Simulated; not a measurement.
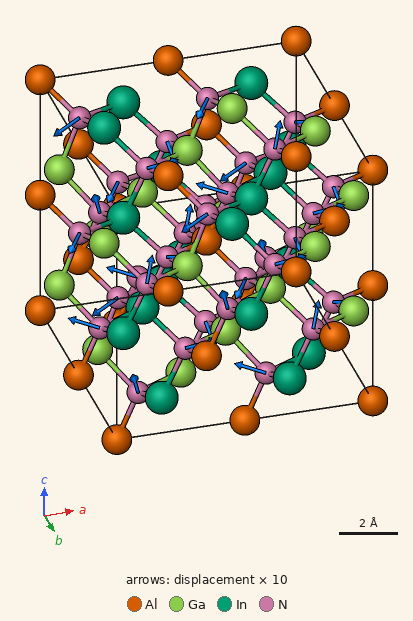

A relaxation of crystalline Al2In3Ga3N8 (set up in F222). The starting structure is drawn; blue arrows show the displacements (the part carried along by the change of the cell is left out), magnified 10 times.

A ball-and-stick model of the conventional cell (4 times the calculation's cell), seen from a free direction. Lengths and directions refer to the drawn axes.

Case: 3 of 6 Ga sites taken by In, cell and atoms relaxed.

These are results of DFT r2SCAN, scalar-relativistic, plane waves, PAW, not measurements.

Input file:
```yaml
crystal:
  lattice:
    - [-4.6494594221, 4.6494594221, 0.0]
    - [0.0, 4.6494594221, -4.6494594221]
    - [-4.6494594221, 0.0, -4.6494594221]
  atoms:
    - { symbol: Al, position: [0.0, 0.0, 0.0] }
    - { symbol: Al, position: [0.5, 0.5, 0.5] }
    - { symbol: Ga, position: [0.5, 0.0, 0.0] }
    - { symbol: Ga, position: [0.0, 0.5, 0.5] }
    - { symbol: Ga, position: [0.0, 0.0, 0.5] }
    - { symbol: In, position: [0.5, 0.5, 0.0] }
    - { symbol: In, position: [0.0, 0.5, 0.0] }
    - { symbol: In, position: [0.5, 0.0, 0.5] }
    - { symbol: "N", position: [0.6184194932, 0.1447415205, 0.6184194932] }
    - { symbol: "N", position: [0.1184194932, 0.6447415205, 0.1184194932] }
    - { symbol: "N", position: [0.6184194932, 0.6184194932, 0.6184194932] }
    - { symbol: "N", position: [0.1184194932, 0.1184194932, 0.1184194932] }
    - { symbol: "N", position: [0.1447415205, 0.6184194932, 0.6184194932] }
    - { symbol: "N", position: [0.6447415205, 0.1184194932, 0.1184194932] }
    - { symbol: "N", position: [0.6184194932, 0.6184194932, 0.1447415205] }
    - { symbol: "N", position: [0.1184194932, 0.1184194932, 0.6447415205] }
basis:
  ecutwfc: 500
kpoints:
  mp_grid: { grid: [6, 6, 6] }
hamiltonian:
  xc: r2scan
scf:
  occupations: { method: gaussian, width: 0.02 }
output:
  forces: true
  stress: true
  eigenvalues: true
relax:
  adjacent_minimum: "off"
  f_tol: 0.015
  max_steps: 60
  cell: { stress_tol: 0.15 }
```

Run as
```bash
dft run input.yaml --threads 2 --pin off --max-ram 5120MiB --backend cpu --events-out ev --progress --plain --runs-dir out
```

**Describe the change and its energy.**

The largest moves relative to the cell, 0.12 Å, are those of N10, N11, N14 and N15. N10 goes along [3 1 1]. By element the largest moves are N 0.12 Å, Al 0.01 Å, Ga 0.01 Å. In stays in place. The volume changes by +0.2 %, with a 9.299 → 9.356 Å (+0.6 %), b 9.299 → 9.286 Å (−0.1 %), c 9.299 → 9.275 Å (−0.3 %). Near-neighbour distances that change, for instance: Ga3–N14 2.051 → 1.948 Å, In7–N12 2.051 → 2.142 Å, In6–N10 2.051 → 2.116 Å, Ga3–N12 2.051 → 2.002 Å. Among the angles between lasting bonds that change: N10–In6–N11 106.8° → 112.0°, N10–In7–N15 106.8° → 101.7°, In6–N14–In8 106.5° → 101.6°. The space group stays F222 (No. 22). Over 4 accepted moves (5 points after the start) the energy falls by 70.1 meV per atom. The largest force component goes from 2.4 to 0.013 eV/Å. Pressure: 3.07 GPa at the start and 0.03 GPa at the end. The SCF was repeated once at an unchanged geometry on a basis and grid sized afresh for the cell, which shifted the energy by less than 0.05 meV per atom at most. Cost: 8.6 min on 2 threads of Arm Neoverse V1 (shared host), peak memory 1.3 GiB.
